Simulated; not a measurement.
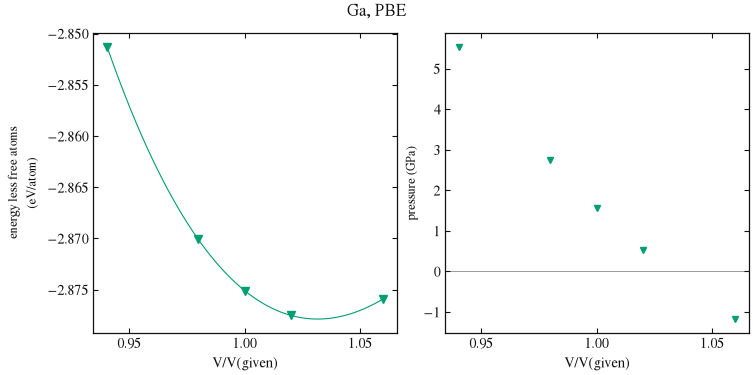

The plot gives the computed energy less free atoms and pressure against V/V(given) for Ga, space group Cmcm (No. 63).

Structure:
```
CELL_PARAMETERS angstrom
1.45000 -4.06500 0.00000
1.45000 4.06500 0.00000
0.00000 0.00000 3.17000
ATOMIC_POSITIONS crystal
Ga 0.86700 0.13300 0.25000
Ga 0.13300 0.86700 0.75000
```

Calculation: periodic Kohn-Sham DFT of a crystal at fixed atoms, scaled to the stated factor times the given cell; pressure positive in compression, energy less spherical unpolarised free atoms. Level: PBE.

- method: all-electron LAPW
- relativity: scalar
- k mesh: 15×15×13
- occupations: Fermi–Dirac
- smearing width: 0.05 eV
- basis error target: 0.25 (meV/atom)
- nucleus: Gaussian

V(given) is 18.68 Å³/atom.

What equilibrium volume and bulk modulus follow from the curve?

Answer. A third-order Birch–Murnaghan fit gives V0 = 19.28 Å³/atom, B0 = 45.9 GPa and B′ = 5.9.

Read off the course of the pressure.

Answer. It falls from 5.537 GPa at V/V(given) 0.941 to −1.173 GPa at 1.060, and changes sign near 1.033.

Note: shape and atomic fractions are frozen while scaling, which makes layered, chain and framework solids too stiff.

Time and hardware: 5 timed runs behind this (inputs of 2 atoms) took 1.7 to 2.2 min of wall time each (median 2 min), on one thread (processor not recorded). Launch command: `dft run input.yaml --threads 1 --pin off --max-ram 2048MiB --backend cpu --events-out ev --progress --plain --runs-dir out`. The program was a development build.
